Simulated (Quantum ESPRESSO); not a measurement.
**BP: 7 runs along one coordinate**

System: BP (F-43m, 2 atoms in the cell).
Method: Kohn-Sham DFT of a periodic cell, LDA, PseudoDojo 0.4.1 SR LDA standard, no spin polarisation (Quantum ESPRESSO 7.5).

The 7 runs differ only in the geometry, by an even scaling of the cell at fixed fractional positions. The structure derives from an entry of the Crystallography Open Database.

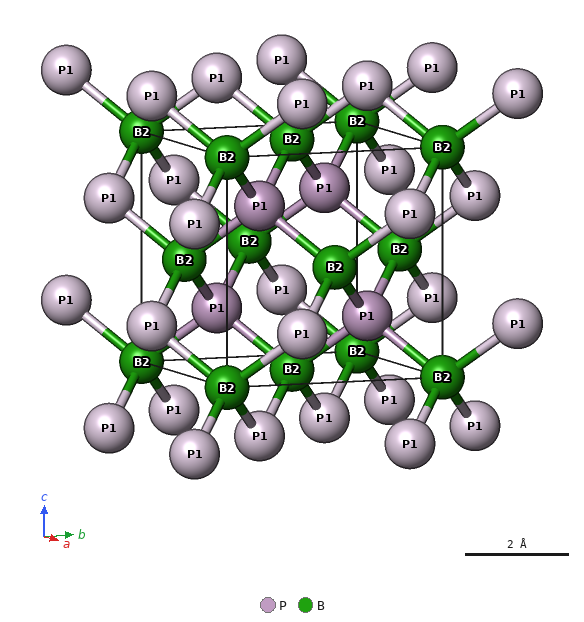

Figure 1. The structure of run 4 (ball-and-stick view of the cell 4 times as large as that of the calculation, set on its symmetry axes, seen slightly off an axis; neighbours outside the cell are drawn fainter; atoms are numbered from 1 in the order of the input).

## The input of run 4
```
&CONTROL
  calculation = 'scf'
  prefix = 'pwscf'
  outdir = './tmp'
  pseudo_dir = './pseudo'
  tprnfor = .true.
  tstress = .true.
  disk_io = 'low'
/
&SYSTEM
  ibrav = 0
  nat = 2
  ntyp = 2
  ecutwfc = 76
  nbnd = 9
  occupations = 'smearing'
  smearing = 'fd'
  degauss = 0.00367493
/
&ELECTRONS
  conv_thr = 4d-10
  electron_maxstep = 120
  mixing_beta = 0.5
/
ATOMIC_SPECIES
P     30.9738 P.upf
B     10.8100 B.upf
CELL_PARAMETERS bohr
   0.0000000000    4.2877885768    4.2877885768
   4.2877885768    0.0000000000    4.2877885768
   4.2877885768    4.2877885768    0.0000000000
ATOMIC_POSITIONS bohr
P      6.4316828652    6.4316828652    6.4316828652
B      0.0000000000    0.0000000000    0.0000000000
K_POINTS automatic
10 10 10 0 0 0
```

## File bands.in of run 4
```
&CONTROL
  calculation = 'bands'
  prefix = 'pwscf'
  outdir = './tmp'
  pseudo_dir = './pseudo'
  disk_io = 'low'
  verbosity = 'high'
/
&SYSTEM
  ibrav = 0
  nat = 2
  ntyp = 2
  ecutwfc = 76
  nbnd = 9
  occupations = 'smearing'
  smearing = 'fd'
  degauss = 0.00367493
/
&ELECTRONS
  conv_thr = 1d-08
  electron_maxstep = 120
  mixing_beta = 0.5
  diago_full_acc = .true.
/
ATOMIC_SPECIES
P     30.9738 P.upf
B     10.8100 B.upf
CELL_PARAMETERS bohr
   0.0000000000    4.2877885768    4.2877885768
   4.2877885768    0.0000000000    4.2877885768
   4.2877885768    4.2877885768    0.0000000000
ATOMIC_POSITIONS bohr
P      6.4316828652    6.4316828652    6.4316828652
B      0.0000000000    0.0000000000    0.0000000000
K_POINTS crystal
60
 0.0000000000  0.0000000000  0.0000000000 1
 0.0625000000  0.0000000000  0.0625000000 1
 0.1250000000  0.0000000000  0.1250000000 1
 0.1875000000  0.0000000000  0.1875000000 1
 0.2500000000  0.0000000000  0.2500000000 1
 0.3125000000  0.0000000000  0.3125000000 1
 0.3750000000  0.0000000000  0.3750000000 1
 0.4375000000  0.0000000000  0.4375000000 1
 0.5000000000  0.0000000000  0.5000000000 1
 0.5000000000  0.0625000000  0.5625000000 1
 0.5000000000  0.1250000000  0.6250000000 1
 0.5000000000  0.1875000000  0.6875000000 1
 0.5000000000  0.2500000000  0.7500000000 1
 0.4375000000  0.3125000000  0.7500000000 1
 0.3750000000  0.3750000000  0.7500000000 1
 0.3375000000  0.3375000000  0.6750000000 1
 0.3000000000  0.3000000000  0.6000000000 1
 0.2625000000  0.2625000000  0.5250000000 1
 0.2250000000  0.2250000000  0.4500000000 1
 0.1875000000  0.1875000000  0.3750000000 1
 0.1500000000  0.1500000000  0.3000000000 1
 0.1125000000  0.1125000000  0.2250000000 1
 0.0750000000  0.0750000000  0.1500000000 1
 0.0375000000  0.0375000000  0.0750000000 1
 0.0000000000  0.0000000000  0.0000000000 1
 0.0625000000  0.0625000000  0.0625000000 1
 0.1250000000  0.1250000000  0.1250000000 1
 0.1875000000  0.1875000000  0.1875000000 1
 0.2500000000  0.2500000000  0.2500000000 1
 0.3125000000  0.3125000000  0.3125000000 1
 0.3750000000  0.3750000000  0.3750000000 1
 0.4375000000  0.4375000000  0.4375000000 1
 0.5000000000  0.5000000000  0.5000000000 1
 0.5250000000  0.4500000000  0.5250000000 1
 0.5500000000  0.4000000000  0.5500000000 1
 0.5750000000  0.3500000000  0.5750000000 1
 0.6000000000  0.3000000000  0.6000000000 1
 0.6250000000  0.2500000000  0.6250000000 1
 0.5833333333  0.2500000000  0.6666666667 1
 0.5416666667  0.2500000000  0.7083333333 1
 0.5000000000  0.2500000000  0.7500000000 1
 0.5000000000  0.2857142857  0.7142857143 1
 0.5000000000  0.3214285714  0.6785714286 1
 0.5000000000  0.3571428571  0.6428571429 1
 0.5000000000  0.3928571429  0.6071428571 1
 0.5000000000  0.4285714286  0.5714285714 1
 0.5000000000  0.4642857143  0.5357142857 1
 0.5000000000  0.5000000000  0.5000000000 1
 0.4821428571  0.4821428571  0.5357142857 1
 0.4642857143  0.4642857143  0.5714285714 1
 0.4464285714  0.4464285714  0.6071428571 1
 0.4285714286  0.4285714286  0.6428571429 1
 0.4107142857  0.4107142857  0.6785714286 1
 0.3928571429  0.3928571429  0.7142857143 1
 0.3750000000  0.3750000000  0.7500000000 1
 0.6250000000  0.2500000000  0.6250000000 1
 0.5937500000  0.1875000000  0.5937500000 1
 0.5625000000  0.1250000000  0.5625000000 1
 0.5312500000  0.0625000000  0.5312500000 1
 0.5000000000  0.0000000000  0.5000000000 1
```

Command:
```bash
OMP_NUM_THREADS=1 pw.x -in pw.in > pw.out
OMP_NUM_THREADS=1 pw.x -in bands.in > bands.out
```

Lattice vectors (Å) and fractional positions of run 4:
```
   0.000000    2.269000    2.269000
   2.269000    0.000000    2.269000
   2.269000    2.269000    0.000000
P   0.750000  0.750000  0.750000
B   0.000000  0.000000  0.000000
```

Run 6 has the same physical settings and fractional positions; its lattice vectors (Å) are:
```
   0.000000    2.298859    2.298859
   2.298859    0.000000    2.298859
   2.298859    2.298859    0.000000
```

## Results, with one run withheld

```csv
run,volume per atom (Å³),"free energy per atom, from the lowest run given (meV)",pressure (GPa),gap on the mesh (eV)
1,10.981,4.63,5.12,1.13
2,11.214,0.00,1.19,1.16
3,11.448,0.82,−2.37,1.18
4,11.682,6.58,−5.59,1.20
5,11.915,16.83,−8.52,1.22
6,12.149,?,?,?
7,12.383,49.13,−13.57,1.26
```

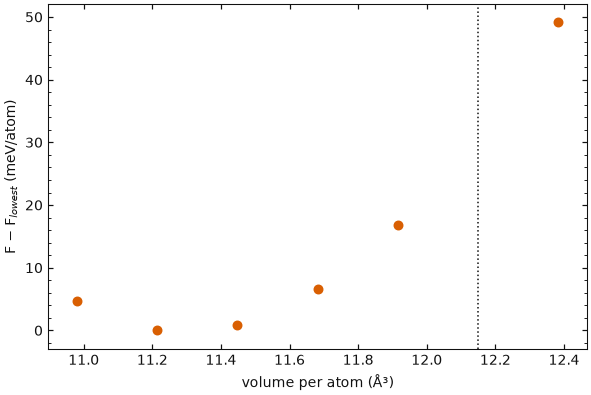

Figure 2. Free energy per atom of the runs given; the dotted line marks run 6.

Estimate the energy of run 6 from the others.

A cubic polynomial in V^(−2/3) (the Birch–Murnaghan form), fitted to the 6 runs given, misses them by at most 0.02 meV per atom. With x = V^(−2/3) − 0.19527 Å⁻², it reads F = 3.7372 − 2390.8 x + 3.5311e+05 x² − 1.2139e+05 x³ (meV per atom). At run 6 it gives 31.14 meV per atom, and the run itself gives 31.14. The slope of the fit gives a pressure −dF/dV of −11.10 GPa there, and the run prints −11.17 GPa. The two needn't agree exactly: the fit is approximate, and the printed stress carries an error of its own. The fit has its minimum at 11.294 Å³ per atom, where V d²F/dV² gives 175 GPa: the bulk modulus at this level, since symmetry fixes the shape and the positions. The gap on the mesh goes, without turning, from 1.13 eV in run 1 to 1.26 eV in run 7; run 6 has 1.24 eV. These are gaps of this functional on this mesh, which can miss the band edges; they aren't the measured gap.

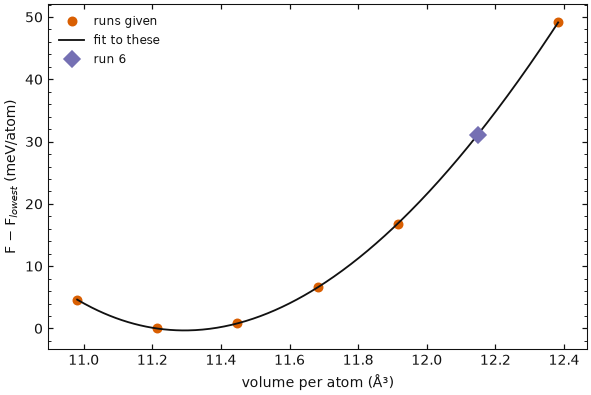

Figure 3. The fit and the withheld run.

## Some lines of the output (run 6)
```
[...]
     unit-cell volume          =     163.9696 (a.u.)^3
     number of k points=    47  Fermi-Dirac smearing, width (Ry)=  0.0037
     total energy              =     -19.86408746 Ry
     total energy              =     -19.88658834 Ry
     total energy              =     -19.88728054 Ry
     total energy              =     -19.88744048 Ry
     total energy              =     -19.88745176 Ry
     total energy              =     -19.88745321 Ry
     total energy              =     -19.88745327 Ry
     the Fermi energy is     9.1058 ev
!    total energy              =     -19.88745327 Ry
     The total energy is F=E-TS. E is the sum of the following terms:
     Computing stress (Cartesian axis) and pressure
          total   stress  (Ry/bohr**3)                   (kbar)     P=     -111.66
```

Wall-clock times with 2 atoms in the input: LDA single point (6 runs), 9.1 to 9.9 s each; LDA band structure, 19 s. They ran on one thread of Arm Neoverse V2. This isn't a like-for-like benchmark. The hosts were shared, so the times are rough.
